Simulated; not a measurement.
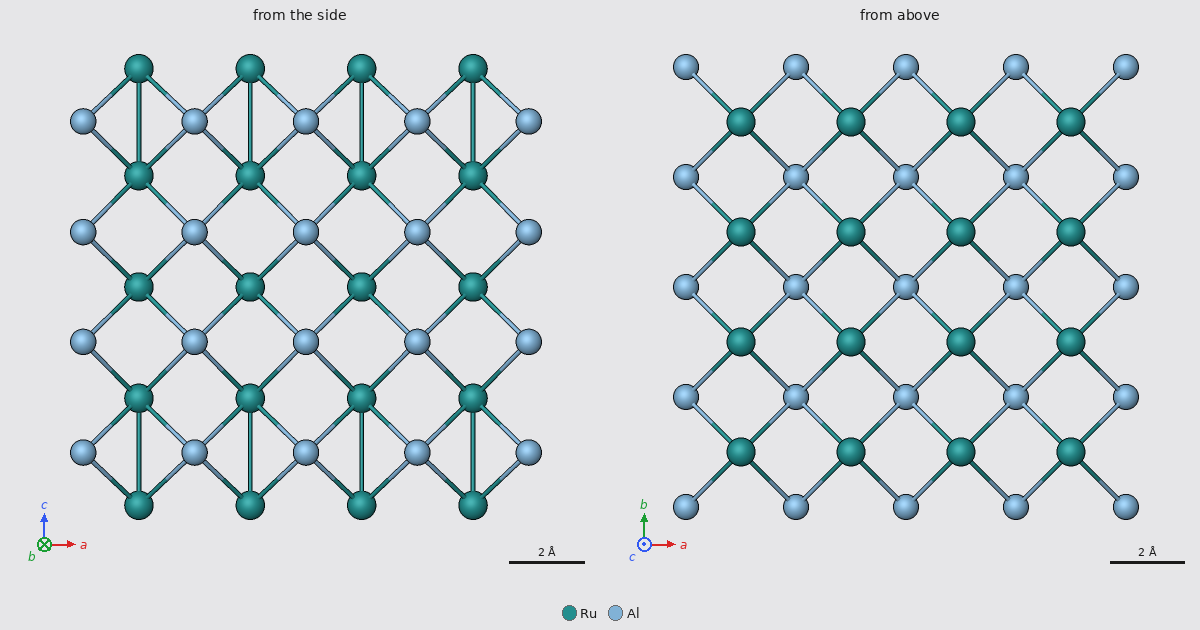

A ball-and-stick picture of a periodic slab, seen from the side and from above. The surface normal points up in side views; the vacuum is left out. 4×4 cells are drawn in the plane, with atoms at the edges repeated.

The cell holds 4 Al, 5 Ru. The slab was cut from bulk AlRu (Pm-3m).

### Which elements lie outermost on each side?

The top face ends in Ru, the bottom face in Ru. The two faces are alike.

### How thick is it?

About 12 Å from the lowest to the highest atom.

### Give the sequence of planes from the top.

Nine planes: Ru / Al / Ru / Al / Ru / Al / Ru / Al / Ru.

### On which plane does the slab lie?

(1 0 0).

The cell started as a structure based on an entry of the Crystallography Open Database, from which, or from its relaxed cell, a slab was cut. The atoms were relaxed in a fixed cell with the program, DFT r2SCAN, scalar-relativistic, plane waves, PAW.

Cost: the r2SCAN relaxation behind this (9 atoms in its input) took 97 s on 2 threads of Intel Xeon 6975P-C (Granite Rapids), with a peak memory of 1.2 GiB. The host was shared with other jobs. The program was a development build.
